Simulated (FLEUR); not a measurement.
```xyz
4
Lattice="3.8137 0.0000 0.0000 0.0000 3.8137 0.0000 0.0000 0.0000 4.8869" Properties=species:S:1:pos:R:3 pbc="T T T"
Sn    1.9068    0.0000    3.7367
Sn    0.0000    1.9068    1.1502
O     0.0000    0.0000    0.0000
O     1.9068    1.9068    0.0000
```

Space group P4/nmm; a cell that goes back to a database of computed crystals (as listed there, or changed since), not necessarily the ambient phase.

These are results of Kohn-Sham DFT of a periodic cell, PBEsol, all-electron (FLEUR MaX-R8.1 (later development tree)), not measurements.

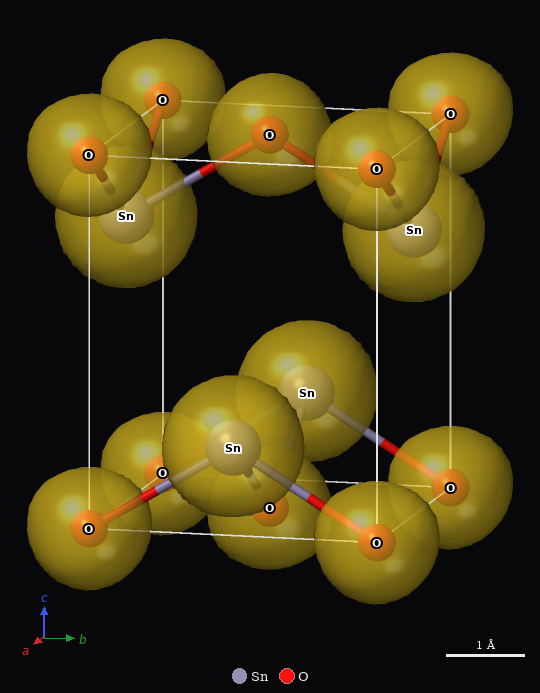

SnO. Isosurface of the total electron density at 0.8 e/Å³ (yellow), seen slightly off an axis. Sticks mark near contacts.

How is the density connected at this value?

Answer. At this value the density breaks into separate islands. It bridges none of the near contacts. It is pinched off along the sampled Sn–O (2.23 Å) contacts. On the grid the lowest density along these lines, outside the cores, is 0.47 e/Å³ (Sn–O, 2.23 Å).

Does the calculation make it a metal, or give it a gap?

Answer. It is gapped, with a Kohn–Sham gap of 0.35 eV on the k-point mesh (the band edges may lie off the mesh, which would make the gap smaller).

Run time: a run of the PBEsol single point behind this (4 atoms in its input) took 81 s of wall time on 4 MPI ranks of Arm Neoverse V1. Launch command: `inpgen -f crystal.txt -profile fastHighL; mpirun -n 4 fleur_MPI -pe_per_kpt 1`. The host was shared, so the time is rough.
